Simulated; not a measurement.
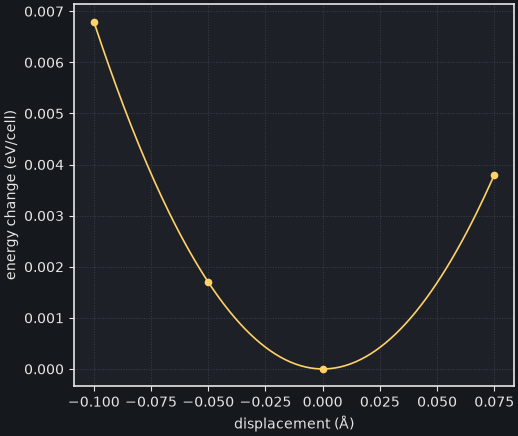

Calculation: all atoms of one element of a crystal moved along a line, all else fixed, by plane-wave density functional theory with PAW datasets, free energies less that of the undisturbed cell; scalar-relativistic. Level: PBEsol, no spin polarisation.

- wave cutoff: 420 eV
- k mesh: 14×14×14
- occupations: Gaussian
- smearing width: 0.15 eV
- k shift: (0, 0, 0) (mesh steps)
- start: as given
- moved element: Te
- direction: (0, 0, −1) (Cartesian unit vector)

Structure:
```yaml
crystal:
  lattice:
    - [0.00000, 3.07712, 3.07712]
    - [3.07712, 0.00000, 3.07712]
    - [3.07712, 3.07712, 0.00000]
  atoms:
    - { symbol: Hg, position: [0.00000, 0.00000, 0.00000] }
    - { symbol: Te, position: [0.50000, 0.50000, 0.50000] }
```

Figure. Energy change against displacement for HgTe, space group Fm-3m (No. 225).

The energy rises on both sides of the starting structure, which is therefore the lowest of these points. The energy change is 0.0068 eV/cell at displacement −0.100 Å and 0.0038 eV/cell at 0.075 Å; the lowest computed point is at displacement 0.000 Å (0.0000 eV/cell), and no other minimum shows.

Note: reference crystal is not relaxed.

Timing: 4 of the runs behind this (PBEsol single point; inputs of 2 atoms) took 10 to 52 s of wall time each, on one thread (processor not recorded). Launch command: `dft run input.yaml --threads 1 --pin off --max-ram 1228MiB --backend cpu --events-out ev --progress --plain --runs-dir out`. The program was a development build.
